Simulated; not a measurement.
B$_{5}$N$_{5}$O (slab)

```xyz
11
Lattice="2.5064 0.0000 0.0000 -1.2532 2.1706 0.0000 0.0000 0.0000 32.2337" Properties=species:S:1:pos:R:3 pbc="T T T"
B     1.2532    0.7235    8.5000
N     0.0000    1.4471    8.5000
B     0.0000    1.4471   11.8085
N     1.2532    0.7235   11.8085
B     1.2532    0.7235   15.1202
N     0.0000    1.4471   15.1202
B     0.0000    1.4471   18.4303
N     1.2532    0.7235   18.4293
B     1.2532    0.7235   21.7542
N     0.0000    1.4471   21.7439
O     0.0000    0.0000   24.7674
```

The SCF solution may not be the lowest one; the program warned that a starting moment wasn't kept; spin-polarised.

Method: DFT PBE+D3(BJ), scalar-relativistic, plane waves, PAW.

Predict the valence pseudo-density, electron localisation function and spin density between the atoms.

Answer. B–N (1.45 Å): ρ at the midpoint is about 1.8 e/Å³; the ELF peaks at about 0.95 between the atoms (a polar covalent bond).
The largest spin moments sit on O: +1.9 μB in one cell of 11 atoms: a single local moment. The cell of the calculation (11 atoms) carries 2.0 μB of net spin moment.

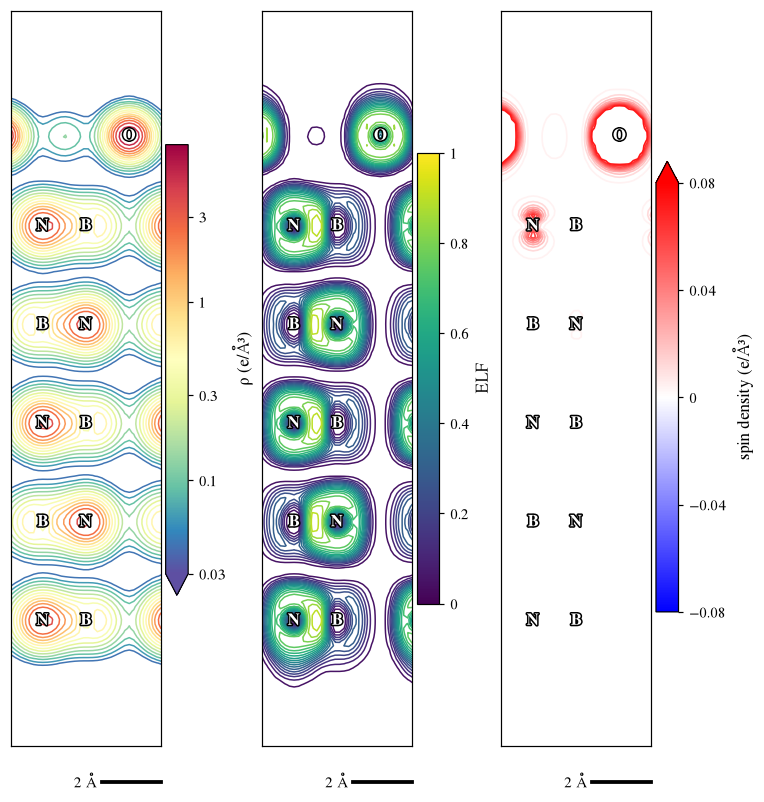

Computed valence pseudo-density, electron localisation function and spin density on the (110) plane of the calculation cell, a cut from vacuum to vacuum, in this order. 

Core electrons are frozen (PAW), and the valence fields are smoothed inside the atomic spheres.

The PBE+D3(BJ) relaxation behind this (11 atoms in its input) took 6.8 min of wall time on one thread of Intel Xeon 6975P-C (Granite Rapids), with a peak memory of 0.59 GiB. The command was `dft run input.yaml --threads 1 --pin off --max-ram 2560MiB --backend cpu --events-out ev --progress --plain --runs-dir out`. The host was shared, so the time is rough. The program was a development build.
